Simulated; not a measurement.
# ZnGa$_{2}$O$_{4}$: what the fields show

Input file:

```
crystal:
  lattice:
    - [0.0, 4.1711888808, 4.1711888808]
    - [4.1711888808, 0.0, 4.1711888808]
    - [4.1711888808, 4.1711888808, 0.0]
  atoms:
    - { symbol: Zn, position: [0.5, 0.5, 0.5] }
    - { symbol: Zn, position: [0.75, 0.75, 0.75] }
    - { symbol: Ga, position: [0.125, 0.125, 0.625] }
    - { symbol: Ga, position: [0.125, 0.625, 0.125] }
    - { symbol: Ga, position: [0.625, 0.125, 0.125] }
    - { symbol: Ga, position: [0.125, 0.125, 0.125] }
    - { symbol: O, position: [0.88650551, 0.34048347, 0.88650551] }
    - { symbol: O, position: [0.36349449, 0.36349449, 0.90951653] }
    - { symbol: O, position: [0.36349449, 0.36349449, 0.36349449] }
    - { symbol: O, position: [0.90951653, 0.36349449, 0.36349449] }
    - { symbol: O, position: [0.88650551, 0.88650551, 0.88650551] }
    - { symbol: O, position: [0.34048347, 0.88650551, 0.88650551] }
    - { symbol: O, position: [0.36349449, 0.90951653, 0.36349449] }
    - { symbol: O, position: [0.88650551, 0.88650551, 0.34048347] }
basis:
  ecutwfc: 420
kpoints:
  mp_grid: { grid: [6, 6, 6] }
hamiltonian:
  xc: pbesol
scf:
  occupations: { method: gaussian, width: 0.02 }
output:
  forces: true
  stress: true
  eigenvalues: true
  write_density: true
  write_potential: true
  elf: true
  volumetric_format: npy
relax:
  adjacent_minimum: "off"
  f_tol: 0.01
  max_steps: 80
  cell: { stress_tol: 0.05 }
```

Run with:

```sh
dft run input.yaml --threads 4 --pin off --max-ram 9216MiB --backend cpu --events-out ev --progress --plain --runs-dir out
```

Below, planes, directions and counts refer to the conventional cell (a = 8.34 Å, b = 8.34 Å, c = 8.34 Å, α = 90.00°, β = 90.00°, γ = 90.00°).

Space group Fd-3m; a cell that goes back to a database of computed crystals (as listed there, or changed since), not necessarily the ambient phase.

Level of theory: DFT PBEsol, scalar-relativistic, plane waves, PAW.

In a PAW calculation such maps are meaningful between the atoms, not at the nuclei.

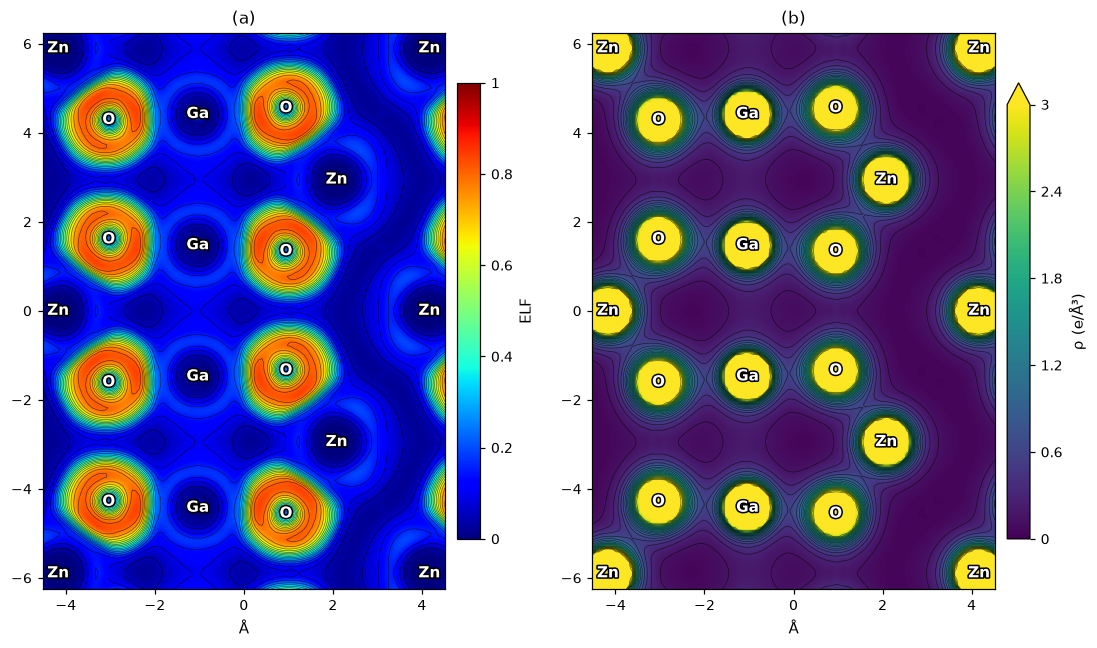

Figure 1. (a) electron localisation function; (b) valence charge density (pseudo) on the (110) plane of the conventional cell.

What does the map show?

Answer.
- Atoms in the plane: Zn, Ga and O.
- Zn–O (1.97 Å): ρ is about 0.6 e/Å³ halfway; the ELF peaks at about 0.85 in the valence shell of O, 0.6 Å from its nucleus, and is about 0.25 at the midpoint (no localised pair shows between them).
- Ga–O (2.00 Å): the density is about 0.61 e/Å³ at the midpoint; the ELF peaks at about 0.85 in the valence shell of O, 0.6 Å from its nucleus, and is about 0.30 at the midpoint.
- Between the atoms the lowest density in this plane is 0.03 e/Å³.

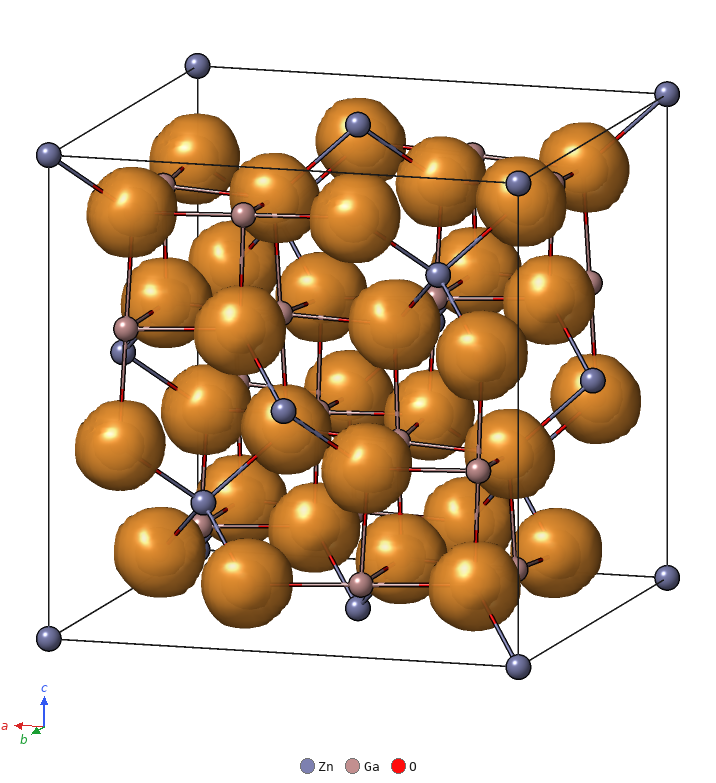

Figure 2. Isosurface of the electron localisation function at 0.75 (orange), seen at an oblique angle. Core shells and regions of very low density are left out. Sticks mark near contacts.

Describe the localisation domains.

Answer. The ELF exceeds this value in 32 regions wrapped around O (the valence shell of each), counted in one cell of 56 atoms. Regions shared between cells count once.

Does the calculation make it a metal, or give it a gap?

Answer. It is gapped, with a Kohn–Sham gap of 2.5 eV on the k-point mesh (the band edges may lie off the mesh, which would make the gap smaller).

A run of the PBEsol cell relaxation behind this (14 atoms in its input) took 14 s (wall time) on 4 threads of Arm Neoverse V2, with a peak memory of 0.67 GiB. The host was shared with other jobs. The program was a development build.
